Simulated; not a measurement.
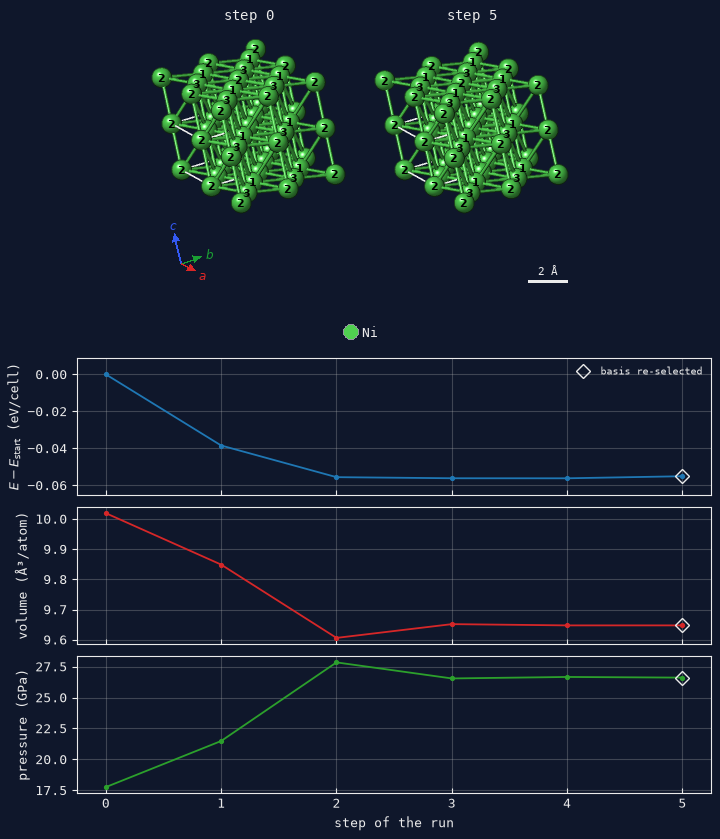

First and last geometry of a relaxation of crystalline Ni (set up in R-3m), with the history of the run. A ball-and-stick model of the cell of the calculation, repeated 2 × 2 × 2 with one cell outlined, seen slightly off an axis.

Case: film's bulk on the substrate's plane, third vector and atoms relaxed.

Theory: DFT r2SCAN, scalar-relativistic, plane waves, PAW.

Input
```yaml
crystal:
  lattice:
    - [4.0065530061, 0.0, 0.0]
    - [-2.0032765031, 3.4697766849, 0.0]
    - [-1.3355176687, 0.0, 2.1621136183]
  atoms:
    - { symbol: Ni, position: [0.3333333333, 0.6666666667, 0.0], spin: 0.9 }
    - { symbol: Ni, position: [0.0, 0.0, 0.0], spin: 0.9 }
    - { symbol: Ni, position: [0.6666666667, 0.3333333333, 0.0], spin: 0.9 }
basis:
  ecutwfc: 500
kpoints:
  mp_grid: { grid: [9, 9, 16] }
hamiltonian:
  xc: r2scan
scf:
  occupations: { method: gaussian, width: 0.1 }
output:
  forces: true
  stress: true
  eigenvalues: true
  populations: true
magnetization:
  spin_polarized: true
relax:
  adjacent_minimum: "off"
  f_tol: 0.01
  max_steps: 50
  cell: { fix: [a, b, gamma], stress_tol: 0.1 }
```

Run as
```bash
dft run input.yaml --threads 8 --pin off --max-ram 20480MiB --backend cpu --events-out ev --progress --plain --runs-dir out
```

### What do the curves and the structures tell?

It converged. The atoms keep their places relative to the cell (all moves are under 0.005 Å). Cell: a = b unchanged at 4.007 Å, c 2.541 → 2.474 Å (−2.6 %), α 74.8° → 74.3°, β 121.7° → 122.7°. Volume −3.7 %. Some distances before and after: Ni1–Ni1 2.541 → 2.474 Å. The space group, which depends on the tolerance, stays R-3m (No. 166). After 4 accepted moves (5 points after the start) the energy has fallen by 55.1 meV per cell of the calculation. All forces vanish by symmetry, so only the cell relaxes. Pressure: 17.76 GPa at the start and 26.61 GPa at the end. The SCF was repeated once at an unchanged geometry on a basis and grid sized afresh for the cell, which shifted the energy by 1.1 meV per cell of the calculation at most. The run took 3.6 min on 8 threads of Intel(R) Xeon(R) Processor @ 2.50GHz (Skylake/Cascade Lake) (shared host), peak memory 1.2 GiB.
